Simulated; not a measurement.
# Two runs on SiO₂

System: SiO₂ (I4/mmm, 12 atoms in the cell).
Method of run A: DFT r2SCAN, scalar-relativistic, plane waves, PAW, no spin polarisation.

The structure derives from a Materials Project entry. Text and figures count atoms from 1; the logs count them from 0 in places.

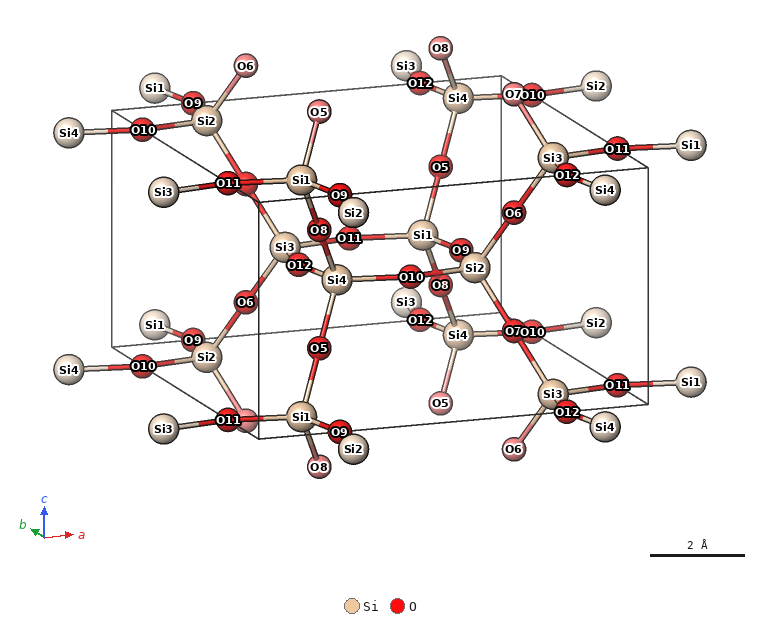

Figure 1. The input geometry (ball-and-stick view of the cell 2 times as large as that of the calculation, set on its symmetry axes, seen slightly off an axis; neighbours outside the cell are drawn fainter; atoms are numbered from 1 in the order of the input). An atom can appear more than once, as a periodic image.

**The input, run A**
```yaml
crystal:
  lattice:
    - [-4.4693744147, 4.4693744147, 2.6157361005]
    - [4.4693744147, -4.4693744147, 2.6157361005]
    - [4.4693744147, 4.4693744147, -2.6157361005]
  atoms:
    - { symbol: Si, position: [0.1769634091, 0.1769634091, 0.3539268182] }
    - { symbol: Si, position: [0.8230365909, 0.1769634091, 0.0] }
    - { symbol: Si, position: [0.1769634091, 0.8230365909, 0.0] }
    - { symbol: Si, position: [0.8230365909, 0.8230365909, 0.6460731818] }
    - { symbol: O, position: [0.5, 0.5, 0.5] }
    - { symbol: O, position: [0.0, 0.5, 0.0] }
    - { symbol: O, position: [0.5, 0.0, 0.0] }
    - { symbol: O, position: [0.0, 0.0, 0.5] }
    - { symbol: O, position: [0.0, 0.2088403751, 0.2088403751] }
    - { symbol: O, position: [0.7911596249, 0.0, 0.7911596249] }
    - { symbol: O, position: [0.2088403751, 0.0, 0.2088403751] }
    - { symbol: O, position: [0.0, 0.7911596249, 0.7911596249] }
basis:
  ecutwfc: 500
kpoints:
  mp_grid: { grid: [6, 6, 6] }
  band_path: { path: [VBM, CBM], npoints: 2 }
hamiltonian:
  xc: r2scan
scf:
  occupations: { method: gaussian, width: 0.02 }
output:
  forces: true
  stress: true
  eigenvalues: true
checkpoint:
  read: start.run
  write: ck
  compress: false
  write_wavefunctions: false
  write_every: 100000
```

Launched with:
```bash
dft run input.yaml --threads 2 --pin off --max-ram 5120MiB --backend cpu --events-out ev --progress --plain --runs-dir out
```

Hardware: 2 threads of Intel Xeon @ 2.50GHz (Skylake/Cascade Lake), 189 GiB of memory available, shared host.

**Output, shortened to warnings, some set-up lines, iterations and results (run A)**
```
Basis set: ecut = 500 eV, 5317 PW (Γ), exchange–correlation on 200×200×200 points (64 copies of the dense FFT grid, shifted against one another)
Symmetry: 16 space group operations
k-points: 30 of 216
Initial density: read from a saved state, or passed on in memory by an earlier SCF of this step, an earlier step, the calling program or the single point that the run made first
[...]
SCF iter   1: F=—  HF=-7120.119587 eV  |F-HF|=—  |Δ(HF+E_count)|=         —  Δρ=1.06e-6  dr2=1.28e-9  dr2_τ=2.69e-10  ethr=2.16e-7  ⟨swp⟩=4.3  Hψ=10929  notcnv=0
SCF iter   2: F=—  HF=-7120.119756 eV  |F-HF|=—  |Δ(HF+E_count)|=   1.69e-4  Δρ=9.28e-7  dr2=1.10e-9  dr2_τ=3.64e-10  ethr=1.99e-12  ⟨swp⟩=9.4  Hψ=6455  notcnv=0
SCF iter   3: F=-7120.119756 eV  HF=-7120.119756 eV  |F-HF|=4.55e-12  |Δ(HF+E_count)|=  2.12e-10  Δρ=4.63e-7  dr2=2.64e-10  dr2_τ=5.74e-11  ethr=1.71e-12  ⟨swp⟩=1.0  Hψ=3548  …
SCF 1 converged in 3 iterations: F = -7120.119756 eV  dr2 = 2.64e-10
NSCF: frozen V_eff on 30 k-points
NSCF: frozen V_eff on 30 k-points
NSCF: frozen V_eff on 30 k-points
NSCF: frozen V_eff on 5 k-points
NSCF: frozen V_eff on 6 k-points
NSCF: frozen V_eff on 6 k-points
NSCF: frozen V_eff on 6 k-points
NSCF: frozen V_eff on 3 k-points
NSCF: frozen V_eff on 3 k-points
SCF converged after 3 iterations
Free energy (F): -7120.119756 eV
Harris-Foulkes:  -7120.119756 eV  (|F-HF|=4.55e-12)
Internal energy: -7120.119756 eV  (E = F + TS)
E sigma→0 (E₀):  -7120.119756 eV
Fermi energy:    2.582035 eV
--- Per-component energies (eV) ---
  E_band       = -498.415379
  E_kinetic    = 1622.320243
  E_local      = -5500.069614  (includes V_loc(G=0)·N_el)
  E_nonlocal   = 471.986997
  E_hartree    = 2109.314904
  E_xc         = -799.357377
  E_vxc        = -1058.501848  (∫ρ·V_xc dr)
  E_paw        = -3368.845605  (= ΣΔE_a)
  E_vpaw       = -319.799951  (= ΣTr[D̂ρ^β])
  E_aug_tail   = 0.008524  (compensation charges beyond the density's cutoff)
  E_vtau       = 67.011502  (kinetic-family band-sum trace: ∫τ·v_τ [+ j·A + Jᵃ·Aᵃ] dr)
  E_ewald      = -1654.916569
  E_core_change = -0.561259  (= ΣΔE_core)
  E_smearing   = -0.000000  (= −TS)
  E_closure    = 0.000000  (closes the sum)
  Σ components = -7120.119756   (vs F -7120.119756, Δ=0.00e0)
--- Forces (eV/Å), atoms counted from 1 ---
  atom   1  Si     0.00004388     0.00004388     0.00000000
  atom   2  Si     0.00004388    -0.00004388     0.00000000
  atom   3  Si    -0.00004388     0.00004388     0.00000000
  atom   4  Si    -0.00004388    -0.00004388     0.00000000
  atom   5  O      0.00000000     0.00000000    -0.00000000
  atom   6  O      0.00000000    -0.00000000     0.00000000
  atom   7  O      0.00000000    -0.00000000    -0.00000000
  atom   8  O      0.00000000     0.00000000    -0.00000000
  atom   9  O     -0.00010517     0.00000000     0.00000000
  atom  10  O      0.00000000     0.00010517    -0.00000000
  atom  11  O      0.00000000    -0.00010517     0.00000000
  atom  12  O      0.00010517     0.00000000    -0.00000000
  max |Σ_I F_I| component: 8.67e-19 eV/Å
--- Stress (GPa, compression-positive) ---
       -0.002611       0.000000       0.000000
        0.000000      -0.002611      -0.000000
        0.000000       0.000000      -0.003665
  P = ⅓ Tr σ = -0.0030 GPa (-0.030 kbar)
```

The input of run B differs as follows (lines with − go, lines with + come):
```diff
-    - [-4.4693744147, 4.4693744147, 2.6157361005]
-    - [4.4693744147, -4.4693744147, 2.6157361005]
-    - [4.4693744147, 4.4693744147, -2.6157361005]
+    - [-4.4827022784, 4.4827022784, 2.6192676353]
+    - [4.4827022784, -4.4827022784, 2.6192676353]
+    - [4.4827022784, 4.4827022784, -2.6192676353]
-    - { symbol: Si, position: [0.1769634091, 0.1769634091, 0.3539268182] }
-    - { symbol: Si, position: [0.8230365909, 0.1769634091, 0.0] }
-    - { symbol: Si, position: [0.1769634091, 0.8230365909, 0.0] }
-    - { symbol: Si, position: [0.8230365909, 0.8230365909, 0.6460731818] }
+    - { symbol: Si, position: [0.176868603, 0.176868603, 0.353737206] }
+    - { symbol: Si, position: [0.823131397, 0.176868603, 0.0] }
+    - { symbol: Si, position: [0.176868603, 0.823131397, 0.0] }
+    - { symbol: Si, position: [0.823131397, 0.823131397, 0.646262794] }
-    - { symbol: O, position: [0.0, 0.2088403751, 0.2088403751] }
-    - { symbol: O, position: [0.7911596249, 0.0, 0.7911596249] }
-    - { symbol: O, position: [0.2088403751, 0.0, 0.2088403751] }
-    - { symbol: O, position: [0.0, 0.7911596249, 0.7911596249] }
+    - { symbol: O, position: [0.0, 0.2082952184, 0.2082952184] }
+    - { symbol: O, position: [0.7917047816, 0.0, 0.7917047816] }
+    - { symbol: O, position: [0.2082952184, 0.0, 0.2082952184] }
+    - { symbol: O, position: [0.0, 0.7917047816, 0.7917047816] }
```

Predict how the results change.

With the same functional and potentials, run B lies 0.40 meV per atom higher. The pressure goes from 0.00 to −1.00 GPa. The volume per atom goes from 17.42 to 17.54 Å³. The plane waves at Γ go from 5317 to 5333.

**Output, shortened to warnings, some set-up lines, iterations and results (run B)**
```
Basis set: ecut = 500 eV, 5333 PW (Γ), exchange–correlation on 216×216×216 points (64 copies of the dense FFT grid, shifted against one another)
Symmetry: 16 space group operations
k-points: 30 of 216
Initial density: read from a saved state, or passed on in memory by an earlier SCF of this step, an earlier step, the calling program or the single point that the run made first
[...]
SCF iter   1: F=—  HF=-7120.114773 eV  |F-HF|=—  |Δ(HF+E_count)|=         —  Δρ=7.76e-7  dr2=5.77e-10  dr2_τ=1.57e-10  ethr=2.24e-7  ⟨swp⟩=4.3  Hψ=11017  notcnv=0
SCF iter   2: F=—  HF=-7120.114951 eV  |F-HF|=—  |Δ(HF+E_count)|=   1.78e-4  Δρ=7.03e-7  dr2=5.80e-10  dr2_τ=2.33e-10  ethr=1.00e-12  ⟨swp⟩=9.4  Hψ=6481  notcnv=0
SCF iter   3: F=-7120.114951 eV  HF=-7120.114951 eV  |F-HF|=6.46e-11  |Δ(HF+E_count)|=  1.20e-10  Δρ=3.81e-7  dr2=1.52e-10  dr2_τ=4.75e-11  ethr=1.00e-12  ⟨swp⟩=1.0  Hψ=3480  …
SCF 1 converged in 3 iterations: F = -7120.114951 eV  dr2 = 1.52e-10
NSCF: frozen V_eff on 30 k-points
NSCF: frozen V_eff on 30 k-points
NSCF: frozen V_eff on 30 k-points
NSCF: frozen V_eff on 5 k-points
NSCF: frozen V_eff on 6 k-points
NSCF: frozen V_eff on 6 k-points
NSCF: frozen V_eff on 6 k-points
NSCF: frozen V_eff on 3 k-points
NSCF: frozen V_eff on 3 k-points
SCF converged after 3 iterations
Free energy (F): -7120.114951 eV
Harris-Foulkes:  -7120.114951 eV  (|F-HF|=6.46e-11)
Internal energy: -7120.114951 eV  (E = F + TS)
E sigma→0 (E₀):  -7120.114951 eV
Fermi energy:    2.523772 eV
--- Per-component energies (eV) ---
  E_band       = -500.562323
  E_kinetic    = 1620.536296
  E_local      = -5508.800053  (includes V_loc(G=0)·N_el)
  E_nonlocal   = 471.394467
  E_hartree    = 2113.282542
  E_xc         = -798.837428
  E_vxc        = -1057.837130  (∫ρ·V_xc dr)
  E_paw        = -3368.535534  (= ΣΔE_a)
  E_vpaw       = -319.444261  (= ΣTr[D̂ρ^β])
  E_aug_tail   = 0.008564  (compensation charges beyond the density's cutoff)
  E_vtau       = 67.015509  (kinetic-family band-sum trace: ∫τ·v_τ [+ j·A + Jᵃ·Aᵃ] dr)
  E_ewald      = -1648.602545
  E_core_change = -0.561259  (= ΣΔE_core)
  E_smearing   = -0.000000  (= −TS)
  E_closure    = -0.000000  (closes the sum)
  Σ components = -7120.114951   (vs F -7120.114951, Δ=0.00e0)
--- Forces (eV/Å), atoms counted from 1 ---
  atom   1  Si     0.00001457     0.00001457    -0.00000000
  atom   2  Si     0.00001457    -0.00001457     0.00000000
  atom   3  Si    -0.00001457     0.00001457     0.00000000
  atom   4  Si    -0.00001457    -0.00001457     0.00000000
  atom   5  O      0.00000000    -0.00000000     0.00000000
  atom   6  O      0.00000000     0.00000000     0.00000000
  atom   7  O      0.00000000     0.00000000    -0.00000000
  atom   8  O      0.00000000    -0.00000000    -0.00000000
  atom   9  O      0.00007174    -0.00000000     0.00000000
  atom  10  O      0.00000000    -0.00007174     0.00000000
  atom  11  O      0.00000000     0.00007174     0.00000000
  atom  12  O     -0.00007174     0.00000000     0.00000000
  max |Σ_I F_I| component: 3.79e-19 eV/Å
--- Stress (GPa, compression-positive) ---
       -0.996846       0.000000       0.000000
        0.000000      -0.996846       0.000000
        0.000000      -0.000000      -1.000066
  P = ⅓ Tr σ = -0.9979 GPa (-9.979 kbar)
```

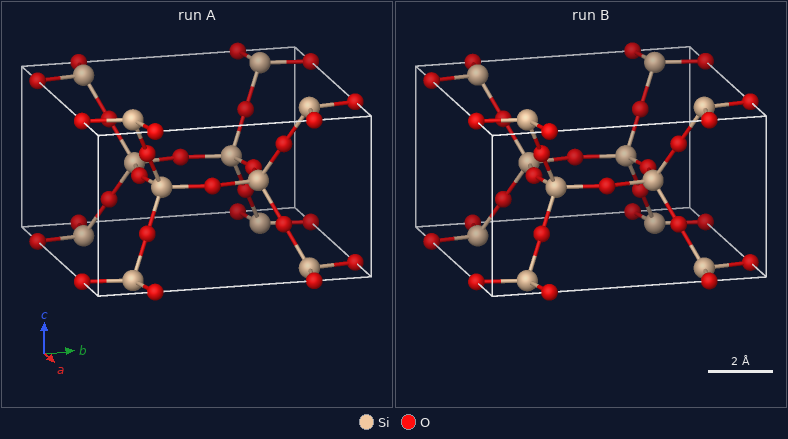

Figure 2. The two input geometries at one scale (ball-and-stick view of the cell 2 times as large as that of the calculation, set on its symmetry axes, seen slightly off an axis). The largest moves relative to the cell, 0.005 Å, are those of O atoms. Largest moves by element: O 0.005 Å, Si 0.001 Å. The volume changes by +0.7 %, with a = b 8.939 → 8.965 Å (+0.3 %), c 5.231 → 5.239 Å (+0.1 %).

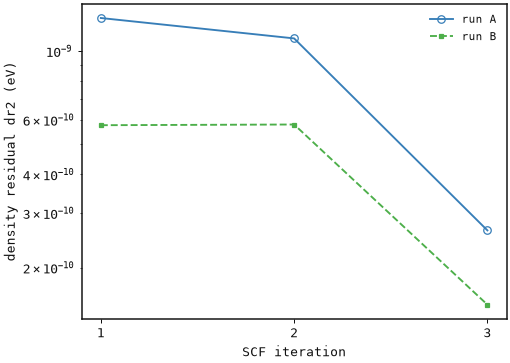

Figure 3. Convergence of the two runs: density residual dr2 against the SCF iteration. Run A takes 3 iterations in all, and run B takes 3.

**The two runs side by side**

| quantity | run A | run B |
| --- | --- | --- |
| outcome | converged | converged |
| free energy per atom (eV) | −593.3433 | −593.3429 |
| gap on the mesh (eV) | 6.08 | 6.06 |
| pressure (GPa) | 0.00 | −1.00 |
| volume per atom (Å³) | 17.42 | 17.54 |
| largest force (eV/Å) | 0.000 | 0.000 |
| irreducible k-points | 30 | 30 |
| plane waves at Γ | 5317 | 5333 |
| wall time (shared host) | 59 s | 66 s |
